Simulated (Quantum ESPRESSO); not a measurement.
## Run report: Cu, band-structure run (part 1 of 2)

The run: band-structure run of Cu (Fm-3m, 1 atom in the cell). Method and program: Kohn-Sham DFT of a periodic cell, PBE, SSSP 1.3 efficiency PBE, no spin polarisation (Quantum ESPRESSO 7.5).

The structure derives from an entry of the Crystallography Open Database.

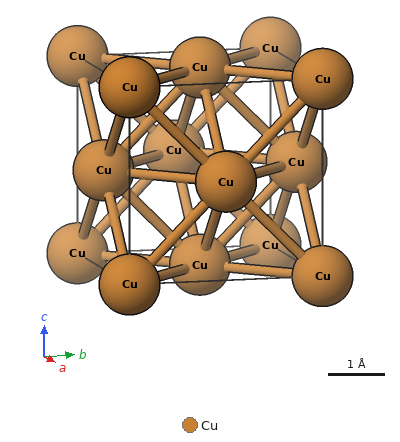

*The input geometry (ball-and-stick view of the cell 4 times as large as that of the calculation, set on its symmetry axes, seen slightly off an axis). An atom can appear more than once, as a periodic image.*

Near neighbours in the periodic cell (some may lie outside the picture): Cu has 12 Cu at 2.56 Å.

**Key numbers**

| quantity | value |
| --- | --- |
| outcome | converged |
| space group (tolerance 0.01 Å) | Fm-3m (225) |
| electrons treated | 11 |
| free energy | −2899.3289 eV |
| Fermi energy | 12.843 eV |
| gap on the k-point mesh | none (metallic) |
| pressure | 1.22 GPa |
| largest force (length of the vector) | under 0.001 eV/Å |
| hardware | 1 thread of Arm Neoverse V2, 24 GiB of memory available, shared host |
| wall time | 14 s |
| peak memory | 0.09 GiB |

**Input**
```
&CONTROL
  calculation = 'scf'
  prefix = 'pwscf'
  outdir = './tmp'
  pseudo_dir = './pseudo'
  tprnfor = .true.
  tstress = .true.
  disk_io = 'low'
/
&SYSTEM
  ibrav = 0
  nat = 1
  ntyp = 1
  ecutwfc = 55
  ecutrho = 440
  nbnd = 11
  occupations = 'smearing'
  smearing = 'fd'
  degauss = 0.00367493
/
&ELECTRONS
  conv_thr = 2d-10
  electron_maxstep = 120
  mixing_beta = 0.5
/
ATOMIC_SPECIES
Cu    63.5460 Cu.paw.z_11.ld1.psl.v1.0.0-low.upf
CELL_PARAMETERS angstrom
   0.0000000000    1.8075000000    1.8075000000
   1.8075000000    0.0000000000    1.8075000000
   1.8075000000    1.8075000000    0.0000000000
ATOMIC_POSITIONS crystal
Cu     0.0000000000    0.0000000000    0.0000000000
K_POINTS automatic
13 13 13 0 0 0
```

**File pp_density.in**
```
&INPUTPP
  prefix = 'pwscf'
  outdir = './tmp'
  filplot = 'density.dat'
  plot_num = 0
/
&PLOT
  nfile = 1
  filepp(1) = 'density.dat'
  iflag = 3
  output_format = 6
  fileout = 'density.cube'
/
```

**File pp_potential.in**
```
&INPUTPP
  prefix = 'pwscf'
  outdir = './tmp'
  filplot = 'potential.dat'
  plot_num = 11
/
&PLOT
  nfile = 1
  filepp(1) = 'potential.dat'
  iflag = 3
  output_format = 6
  fileout = 'potential.cube'
/
```

**File bands.in**
```
&CONTROL
  calculation = 'bands'
  prefix = 'pwscf'
  outdir = './tmp'
  pseudo_dir = './pseudo'
  disk_io = 'low'
  verbosity = 'high'
/
&SYSTEM
  ibrav = 0
  nat = 1
  ntyp = 1
  ecutwfc = 55
  ecutrho = 440
  nbnd = 11
  occupations = 'smearing'
  smearing = 'fd'
  degauss = 0.00367493
/
&ELECTRONS
  conv_thr = 1d-08
  electron_maxstep = 120
  mixing_beta = 0.5
  diago_full_acc = .true.
  startingwfc = 'random'
/
ATOMIC_SPECIES
Cu    63.5460 Cu.paw.z_11.ld1.psl.v1.0.0-low.upf
CELL_PARAMETERS angstrom
   0.0000000000    1.8075000000    1.8075000000
   1.8075000000    0.0000000000    1.8075000000
   1.8075000000    1.8075000000    0.0000000000
ATOMIC_POSITIONS crystal
Cu     0.0000000000    0.0000000000    0.0000000000
K_POINTS crystal
60
 0.0000000000  0.0000000000  0.0000000000 1
 0.0625000000  0.0000000000  0.0625000000 1
 0.1250000000  0.0000000000  0.1250000000 1
 0.1875000000  0.0000000000  0.1875000000 1
 0.2500000000  0.0000000000  0.2500000000 1
 0.3125000000  0.0000000000  0.3125000000 1
 0.3750000000  0.0000000000  0.3750000000 1
 0.4375000000  0.0000000000  0.4375000000 1
 0.5000000000  0.0000000000  0.5000000000 1
 0.5000000000  0.0625000000  0.5625000000 1
 0.5000000000  0.1250000000  0.6250000000 1
 0.5000000000  0.1875000000  0.6875000000 1
 0.5000000000  0.2500000000  0.7500000000 1
 0.4375000000  0.3125000000  0.7500000000 1
 0.3750000000  0.3750000000  0.7500000000 1
 0.3375000000  0.3375000000  0.6750000000 1
 0.3000000000  0.3000000000  0.6000000000 1
 0.2625000000  0.2625000000  0.5250000000 1
 0.2250000000  0.2250000000  0.4500000000 1
 0.1875000000  0.1875000000  0.3750000000 1
 0.1500000000  0.1500000000  0.3000000000 1
 0.1125000000  0.1125000000  0.2250000000 1
 0.0750000000  0.0750000000  0.1500000000 1
 0.0375000000  0.0375000000  0.0750000000 1
 0.0000000000  0.0000000000  0.0000000000 1
 0.0625000000  0.0625000000  0.0625000000 1
 0.1250000000  0.1250000000  0.1250000000 1
 0.1875000000  0.1875000000  0.1875000000 1
 0.2500000000  0.2500000000  0.2500000000 1
 0.3125000000  0.3125000000  0.3125000000 1
 0.3750000000  0.3750000000  0.3750000000 1
 0.4375000000  0.4375000000  0.4375000000 1
 0.5000000000  0.5000000000  0.5000000000 1
 0.5250000000  0.4500000000  0.5250000000 1
 0.5500000000  0.4000000000  0.5500000000 1
 0.5750000000  0.3500000000  0.5750000000 1
 0.6000000000  0.3000000000  0.6000000000 1
 0.6250000000  0.2500000000  0.6250000000 1
 0.5833333333  0.2500000000  0.6666666667 1
 0.5416666667  0.2500000000  0.7083333333 1
 0.5000000000  0.2500000000  0.7500000000 1
 0.5000000000  0.2857142857  0.7142857143 1
 0.5000000000  0.3214285714  0.6785714286 1
 0.5000000000  0.3571428571  0.6428571429 1
 0.5000000000  0.3928571429  0.6071428571 1
 0.5000000000  0.4285714286  0.5714285714 1
 0.5000000000  0.4642857143  0.5357142857 1
 0.5000000000  0.5000000000  0.5000000000 1
 0.4821428571  0.4821428571  0.5357142857 1
 0.4642857143  0.4642857143  0.5714285714 1
 0.4464285714  0.4464285714  0.6071428571 1
 0.4285714286  0.4285714286  0.6428571429 1
 0.4107142857  0.4107142857  0.6785714286 1
 0.3928571429  0.3928571429  0.7142857143 1
 0.3750000000  0.3750000000  0.7500000000 1
 0.6250000000  0.2500000000  0.6250000000 1
 0.5937500000  0.1875000000  0.5937500000 1
 0.5625000000  0.1250000000  0.5625000000 1
 0.5312500000  0.0625000000  0.5312500000 1
 0.5000000000  0.0000000000  0.5000000000 1
```

Run as:
```bash
OMP_NUM_THREADS=1 pw.x -in pw.in > pw.out
OMP_NUM_THREADS=1 pp.x -in pp_density.in > pp_density.out
OMP_NUM_THREADS=1 pp.x -in pp_potential.in > pp_potential.out
OMP_NUM_THREADS=1 pw.x -in bands.in > bands.out
```

**The program's output**
```
This program is part of the open-source Quantum ESPRESSO suite
     for quantum simulation of materials; please cite
         "P. Giannozzi et al., J. Phys.:Condens. Matter 21 395502 (2009);
         "P. Giannozzi et al., J. Phys.:Condens. Matter 29 465901 (2017);
         "P. Giannozzi et al., J. Chem. Phys. 152 154105 (2020);
          URL
     in publications or presentations arising from this work. More details at

     file Cu.paw.z_11.ld1.psl.v1.0.0-low.upf: wavefunction(s)  4S 3D renormalized
     Message from routine setup:
     using ibrav=0 with symmetry is DISCOURAGED, use correct ibrav instead

     G-vector sticks info
     --------------------
     sticks:   dense  smooth     PW     G-vecs:    dense   smooth      PW
     Sum         703     361    121                12387     4477     869

     Using Slab Decomposition

     bravais-lattice index     =            0
     lattice parameter (alat)  =       4.8305  a.u.
     unit-cell volume          =      79.7006 (a.u.)^3
     number of atoms/cell      =            1
     number of atomic types    =            1
     number of electrons       =        11.00
     number of Kohn-Sham states=           11
     kinetic-energy cutoff     =      55.0000  Ry
     charge density cutoff     =     440.0000  Ry
     scf convergence threshold =      2.0E-10
     mixing beta               =       0.5000
     number of iterations used =            8  plain     mixing
     Exchange-correlation= SLA  PW   PBX  PBC
                           (   1   4   3   4   0   0   0)

     celldm(1)=   4.830501  celldm(2)=   0.000000  celldm(3)=   0.000000
     celldm(4)=   0.000000  celldm(5)=   0.000000  celldm(6)=   0.000000

     crystal axes: (cart. coord. in units of alat)
               a(1) = (   0.000000   0.707107   0.707107 )
               a(2) = (   0.707107   0.000000   0.707107 )
               a(3) = (   0.707107   0.707107   0.000000 )

     reciprocal axes: (cart. coord. in units 2 pi/alat)
               b(1) = ( -0.707107  0.707107  0.707107 )
               b(2) = (  0.707107 -0.707107  0.707107 )
               b(3) = (  0.707107  0.707107 -0.707107 )

     PseudoPot. # 1 for Cu read from file:
     Cu.paw.z_11.ld1.psl.v1.0.0-low.upf
     Pseudo is Projector augmented-wave + core cor, Zval = 11.0
     Generated using &quot;atomic&quot; code by A. Dal Corso  v.6.3MaX
     Shape of augmentation charge: PSQ
     Using radial grid of 1199 points,  6 beta functions with:
                l(1) =   0
                l(2) =   0
                l(3) =   1
                l(4) =   1
                l(5) =   2
                l(6) =   2
     Q(r) pseudized with 0 coefficients

     atomic species   valence    mass     pseudopotential
     Cu               11.00    63.54600     Cu( 1.00)

     48 Sym. Ops., with inversion, found

   Cartesian axes

     site n.     atom                  positions (alat units)
         1        Cu     tau(   1) = (   0.0000000   0.0000000   0.0000000  )

     number of k points=    84  Fermi-Dirac smearing, width (Ry)=  0.0037
                       cart. coord. in units 2pi/alat
        k(    1) = (   0.0000000   0.0000000   0.0000000), wk =   0.0009103
        k(    2) = (   0.0543928   0.0543928  -0.0543928), wk =   0.0072827
        k(    3) = (   0.1087857   0.1087857  -0.1087857), wk =   0.0072827
        k(    4) = (   0.1631785   0.1631785  -0.1631785), wk =   0.0072827
        k(    5) = (   0.2175713   0.2175713  -0.2175713), wk =   0.0072827
        k(    6) = (   0.2719641   0.2719641  -0.2719641), wk =   0.0072827
        k(    7) = (   0.3263570   0.3263570  -0.3263570), wk =   0.0072827
        k(    8) = (   0.1087857  -0.0000000   0.0000000), wk =   0.0054620
        k(    9) = (   0.1631785   0.0543928  -0.0543928), wk =   0.0218480
        k(   10) = (   0.2175713   0.1087857  -0.1087857), wk =   0.0218480
        k(   11) = (   0.2719641   0.1631785  -0.1631785), wk =   0.0218480
        k(   12) = (   0.3263570   0.2175713  -0.2175713), wk =   0.0218480
        k(   13) = (   0.3807498   0.2719641  -0.2719641), wk =   0.0218480
        k(   14) = (  -0.2719641  -0.3807498   0.3807498), wk =   0.0218480
        k(   15) = (  -0.2175713  -0.3263570   0.3263570), wk =   0.0218480
        k(   16) = (  -0.1631785  -0.2719641   0.2719641), wk =   0.0218480
        k(   17) = (  -0.1087857  -0.2175713   0.2175713), wk =   0.0218480
        k(   18) = (  -0.0543928  -0.1631785   0.1631785), wk =   0.0218480
        k(   19) = (   0.0000000  -0.1087857   0.1087857), wk =   0.0109240
        k(   20) = (   0.2175713  -0.0000000   0.0000000), wk =   0.0054620
        k(   21) = (   0.2719641   0.0543928  -0.0543928), wk =   0.0218480
        k(   22) = (   0.3263570   0.1087857  -0.1087857), wk =   0.0218480
        k(   23) = (   0.3807498   0.1631785  -0.1631785), wk =   0.0218480
        k(   24) = (   0.4351426   0.2175713  -0.2175713), wk =   0.0218480
        k(   25) = (  -0.2175713  -0.4351426   0.4351426), wk =   0.0218480
        k(   26) = (  -0.1631785  -0.3807498   0.3807498), wk =   0.0218480
        k(   27) = (  -0.1087857  -0.3263570   0.3263570), wk =   0.0218480
        k(   28) = (  -0.0543928  -0.2719641   0.2719641), wk =   0.0218480
        k(   29) = (   0.0000000  -0.2175713   0.2175713), wk =   0.0109240
        k(   30) = (   0.3263570  -0.0000000   0.0000000), wk =   0.0054620
        k(   31) = (   0.3807498   0.0543928  -0.0543928), wk =   0.0218480
        k(   32) = (   0.4351426   0.1087857  -0.1087857), wk =   0.0218480
        k(   33) = (   0.4895355   0.1631785  -0.1631785), wk =   0.0218480
        k(   34) = (  -0.1631785  -0.4895355   0.4895355), wk =   0.0218480
        k(   35) = (  -0.1087857  -0.4351426   0.4351426), wk =   0.0218480
        k(   36) = (  -0.0543928  -0.3807498   0.3807498), wk =   0.0218480
        k(   37) = (   0.0000000  -0.3263570   0.3263570), wk =   0.0109240
        k(   38) = (   0.4351426  -0.0000000   0.0000000), wk =   0.0054620
        k(   39) = (   0.4895355   0.0543928  -0.0543928), wk =   0.0218480
        k(   40) = (   0.5439283   0.1087857  -0.1087857), wk =   0.0218480
        k(   41) = (  -0.1087857  -0.5439283   0.5439283), wk =   0.0218480
        k(   42) = (  -0.0543928  -0.4895355   0.4895355), wk =   0.0218480
        k(   43) = (   0.0000000  -0.4351426   0.4351426), wk =   0.0109240
        k(   44) = (   0.5439283  -0.0000000   0.0000000), wk =   0.0054620
        k(   45) = (   0.5983211   0.0543928  -0.0543928), wk =   0.0218480
        k(   46) = (  -0.0543928  -0.5983211   0.5983211), wk =   0.0218480
        k(   47) = (   0.0000000  -0.5439283   0.5439283), wk =   0.0109240
        k(   48) = (   0.6527140  -0.0000000   0.0000000), wk =   0.0054620
        k(   49) = (   0.0000000  -0.6527140   0.6527140), wk =   0.0109240
        k(   50) = (   0.2175713   0.1087857   0.0000000), wk =   0.0218480
        k(   51) = (   0.2719641   0.1631785  -0.0543928), wk =   0.0436959
        k(   52) = (   0.3263570   0.2175713  -0.1087857), wk =   0.0436959
        k(   53) = (   0.3807498   0.2719641  -0.1631785), wk =   0.0436959
        k(   54) = (  -0.2719641  -0.3807498   0.4895355), wk =   0.0436959
        k(   55) = (   0.3263570   0.1087857   0.0000000), wk =   0.0218480
        k(   56) = (   0.3807498   0.1631785  -0.0543928), wk =   0.0436959
        k(   57) = (   0.4351426   0.2175713  -0.1087857), wk =   0.0436959
        k(   58) = (  -0.2175713  -0.4351426   0.5439283), wk =   0.0436959
        k(   59) = (  -0.1631785  -0.3807498   0.4895355), wk =   0.0436959
        k(   60) = (  -0.1087857  -0.3263570   0.4351426), wk =   0.0436959
        k(   61) = (  -0.0543928  -0.2719641   0.3807498), wk =   0.0436959
        k(   62) = (   0.0000000  -0.2175713   0.3263570), wk =   0.0218480
        k(   63) = (   0.4351426   0.1087857   0.0000000), wk =   0.0218480
        k(   64) = (   0.4895355   0.1631785  -0.0543928), wk =   0.0436959
        k(   65) = (  -0.1631785  -0.4895355   0.5983211), wk =   0.0436959
        k(   66) = (  -0.1087857  -0.4351426   0.5439283), wk =   0.0436959
        k(   67) = (  -0.0543928  -0.3807498   0.4895355), wk =   0.0436959
        k(   68) = (   0.0000000  -0.3263570   0.4351426), wk =   0.0218480
        k(   69) = (   0.5439283   0.1087857   0.0000000), wk =   0.0218480
        k(   70) = (  -0.1087857  -0.5439283   0.6527140), wk =   0.0436959
        k(   71) = (  -0.0543928  -0.4895355   0.5983211), wk =   0.0436959
        k(   72) = (   0.0000000  -0.4351426   0.5439283), wk =   0.0218480
        k(   73) = (  -0.0543928  -0.5983211   0.7071068), wk =   0.0218480
        k(   74) = (   0.0000000  -0.5439283   0.6527140), wk =   0.0218480
        k(   75) = (   0.4351426   0.2175713   0.0000000), wk =   0.0218480
        k(   76) = (  -0.2175713  -0.4351426   0.6527140), wk =   0.0436959
        k(   77) = (  -0.1631785  -0.3807498   0.5983211), wk =   0.0436959
        k(   78) = (  -0.1631785  -0.4895355   0.7071068), wk =   0.0218480
        k(   79) = (  -0.1087857  -0.4351426   0.6527140), wk =   0.0436959
        k(   80) = (  -0.0543928  -0.3807498   0.5983211), wk =   0.0436959
        k(   81) = (   0.0000000  -0.3263570   0.5439283), wk =   0.0218480
        k(   82) = (  -0.0543928  -0.4895355   0.7071068), wk =   0.0218480
        k(   83) = (   0.0000000  -0.4351426   0.6527140), wk =   0.0218480
        k(   84) = (  -0.0543928  -0.3807498   0.7071068), wk =   0.0218480

     Dense  grid:    12387 G-vectors     FFT dimensions: (  36,  36,  36)

     Smooth grid:     4477 G-vectors     FFT dimensions: (  24,  24,  24)

     Initial potential from superposition of free atoms

     starting charge      10.9998, renormalised to      11.0000
     Starting wfcs are    9 randomized atomic wfcs +    2 random wfcs

     Self-consistent Calculation

     iteration #  1     ecut=    55.00 Ry     beta= 0.50
     Davidson diagonalization with overlap
     ethr =  1.00E-02,  avg # of iterations =  4.5

     Threshold (ethr) on eigenvalues was too large:
     Diagonalizing with lowered threshold

     Davidson diagonalization with overlap
     ethr =  5.75E-04,  avg # of iterations =  1.2

     total energy              =    -213.06804252 Ry
     estimated scf accuracy    <       0.06285592 Ry

     iteration #  2     ecut=    55.00 Ry     beta= 0.50
     Davidson diagonalization with overlap
     ethr =  5.71E-04,  avg # of iterations =  2.2

     total energy              =    -213.08423945 Ry
     estimated scf accuracy    <       0.07967485 Ry

     iteration #  3     ecut=    55.00 Ry     beta= 0.50
     Davidson diagonalization with overlap
     ethr =  5.71E-04,  avg # of iterations =  1.1

     total energy              =    -213.09670047 Ry
     estimated scf accuracy    <       0.00017723 Ry

     iteration #  4     ecut=    55.00 Ry     beta= 0.50
     Davidson diagonalization with overlap
     ethr =  1.61E-06,  avg # of iterations =  3.5

     total energy              =    -213.09673925 Ry
     estimated scf accuracy    <       0.00005779 Ry

     iteration #  5     ecut=    55.00 Ry     beta= 0.50
     Davidson diagonalization with overlap
     ethr =  5.25E-07,  avg # of iterations =  1.1

     total energy              =    -213.09674706 Ry
     estimated scf accuracy    <       0.00000004 Ry

     iteration #  6     ecut=    55.00 Ry     beta= 0.50
     Davidson diagonalization with overlap
     ethr =  3.64E-10,  avg # of iterations =  3.8

     total energy              =    -213.09674708 Ry
     estimated scf accuracy    <       0.00000017 Ry

     iteration #  7     ecut=    55.00 Ry     beta= 0.50
     Davidson diagonalization with overlap
     ethr =  3.64E-10,  avg # of iterations =  2.1

     total energy              =    -213.09674710 Ry
     estimated scf accuracy    <          1.4E-09 Ry

     iteration #  8     ecut=    55.00 Ry     beta= 0.50
     Davidson diagonalization with overlap
     ethr =  1.26E-11,  avg # of iterations =  1.7

     End of self-consistent calculation

          k = 0.0000 0.0000 0.0000 (   537 PWs)   bands (ev):

     3.2624   9.6563   9.6563   9.6563  10.4871  10.4871  35.5721  37.9678
    37.9678  37.9678  40.3572

          k = 0.0544 0.0544-0.0544 (   534 PWs)   bands (ev):

     3.4774   9.6109   9.6966   9.6966  10.4719  10.4719  33.9371  36.3716
    37.3082  37.3082  41.3369

          k = 0.1088 0.1088-0.1088 (   552 PWs)   bands (ev):

     4.1080   9.4993   9.7836   9.7836  10.4575  10.4575  29.9890  35.9786
    36.3540  36.3540  42.3821

          k = 0.1632 0.1632-0.1632 (   549 PWs)   bands (ev):

     5.0971   9.4017   9.8207   9.8207  10.5321  10.5321  26.0456  35.5034
    35.6017  35.6017  41.7044

          k = 0.2176 0.2176-0.2176 (   561 PWs)   bands (ev):

     6.2734   9.4981   9.7652   9.7652  10.7184  10.7184  22.3903  34.8871
    35.1019  35.1019  39.8997

          k = 0.2720 0.2720-0.2720 (   550 PWs)   bands (ev):

     7.1950   9.6828   9.6828  10.1691  10.9197  10.9197  19.1707  34.3362
    34.8358  34.8358  38.5485

          k = 0.3264 0.3264-0.3264 (   556 PWs)   bands (ev):

     7.5415   9.6296   9.6296  11.0444  11.0444  11.3526  16.8158  34.0206
    34.7435  34.7435  37.8122

          k = 0.1088-0.0000 0.0000 (   540 PWs)   bands (ev):

     3.5488   9.5713   9.7248   9.7248  10.4107  10.5183  34.6229  35.7222
    35.7222  36.9131  41.9247

          k = 0.1632 0.0544-0.0544 (   547 PWs)   bands (ev):

     4.0404   9.4646   9.8099   9.8138  10.3413  10.5464  31.4727  34.4296
    34.8850  37.7575  40.7305

          k = 0.2176 0.1088-0.1088 (   553 PWs)   bands (ev):

     4.9124   9.3435   9.8485   9.8810  10.3810  10.6192  27.4825  33.4822
    34.3248  38.2284  39.4143
```
